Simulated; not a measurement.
Read the following structure.

```cif
data_structure
_symmetry_space_group_name_H-M 'P 1'
_symmetry_Int_Tables_number 1
_cell_length_a 3.2805
_cell_length_b 3.2805
_cell_length_c 25.5610
_cell_angle_alpha 90.000
_cell_angle_beta 90.000
_cell_angle_gamma 90.000
_cell_volume 275.08
loop_
_atom_site_label
_atom_site_type_symbol
_atom_site_fract_x
_atom_site_fract_y
_atom_site_fract_z
_atom_site_occupancy
Ta1 Ta 0.50000 0.50000 0.34824 1
Ta2 Ta 0.00000 0.00000 0.41241 1
Ta3 Ta 0.50018 0.49930 0.47632 1
Ta4 Ta 0.00057 0.99549 0.54091 1
Ta5 Ta 0.50157 0.49395 0.60615 1
H1 H 0.00185 0.87141 0.61345 1
H2 H 0.00141 0.43029 0.65176 1
```

**Before looking at a picture, describe the arrangement of atoms.**

The structure is one of Ta₅H₂. One cell contains 5 Ta, 2 H, 7 atoms in all. The contacts within bonding distance build Ta5H2 layers parallel to (001).

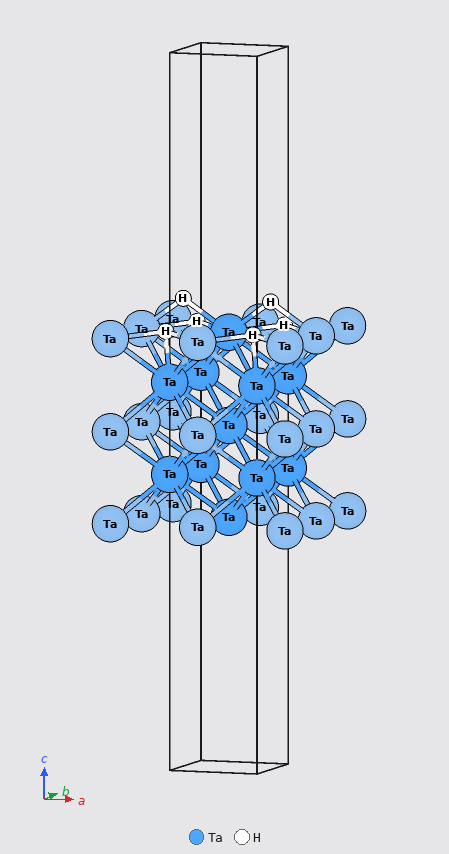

This ball-and-stick model is shown slightly off an axis. Lines trace the edges of the simulation cell. Outside the box, the atoms bonded to those within are drawn, in fainter colours. Colours: tantalum blue, hydrogen white.

Its origin is a structure based on an entry of the Crystallography Open Database, from which, or from its relaxed cell, a slab was cut and an adsorbate added. The atoms were relaxed in a fixed cell with the program, DFT PBEsol, scalar-relativistic, plane waves, PAW, but for two held in place.

Some atoms or directions were held in place while the rest relaxed, and force components of up to 1.4 eV/Å remain.

The PBEsol relaxation behind this (7 atoms in its input) took 7.6 min of wall time on 2 threads of AMD EPYC 7R43 (Zen 3), with a peak memory of 0.73 GiB. The command was `dft run input.yaml --threads 2 --pin off --max-ram 5120MiB --backend cpu --events-out ev --progress --plain --runs-dir out`. The host was shared, and the program was a development build.
